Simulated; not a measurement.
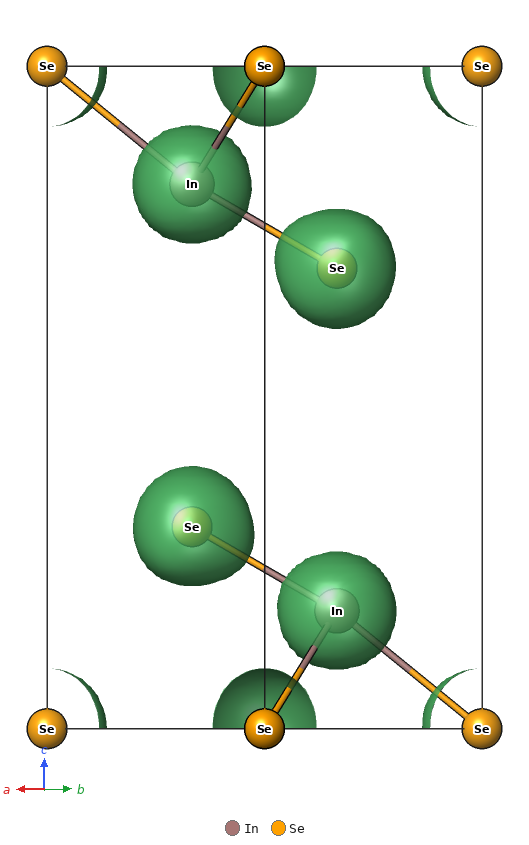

In2Se3. Isosurface of the valence pseudo-density at 0.6 e/Å³ (green), seen along [110]. Sticks mark near contacts.

Space group C2/m; a structure taken from a database or generated by program, which may or may not match a known phase.

Level of theory: DFT PBE, scalar-relativistic, plane waves, PAW.

The density is the valence pseudo-density of a PAW calculation; it isn't the true density close to the nuclei.

### How is the density connected at this value?

At this value the density breaks into separate islands; it holds about 75 % of the electrons treated as valence (semicore included). It bridges none of the near contacts. It is pinched off along the sampled In–Se (2.68 Å) and In–Se (2.99 Å) contacts. On the grid the lowest density along these lines, outside the cores, is 0.38 e/Å³ (In–Se, 2.68 Å) and 0.21 e/Å³ (In–Se, 2.99 Å).

Run time: a run of the PBE cell relaxation behind this (5 atoms in its input) needed 1.8 min (wall time) on one thread of AMD EPYC 7R13 (Zen 3), with a peak memory of 1.1 GiB. The host was shared, so the time is rough. The program was a development build.
